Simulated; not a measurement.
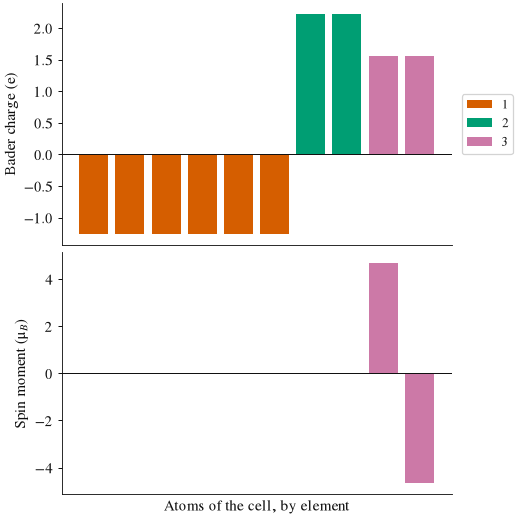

Bader charges of the atoms (positive: electrons lost), with their spin moments below.

System: TiMnO$_{3}$, space group R-3 (No. 148), 10 atoms in the cell, a database entry, rescaled.

DFT with PBE, PAW plane waves, Ueff = 6.71 eV on Mn d, spin-polarised, 4×4×4 k mesh, 420 eV cutoff.

> Which number is which element?

1 is O; 2 is Ti; 3 is Mn. The Bader charges are Ti +2.22 e, Mn +1.55 e and O −1.26 e.

The cell is at 8 GPa in this functional.

Cost: the run behind this (10 atoms in its input) needed 2.2 min on 2 threads (processor not recorded). The program was a development build.
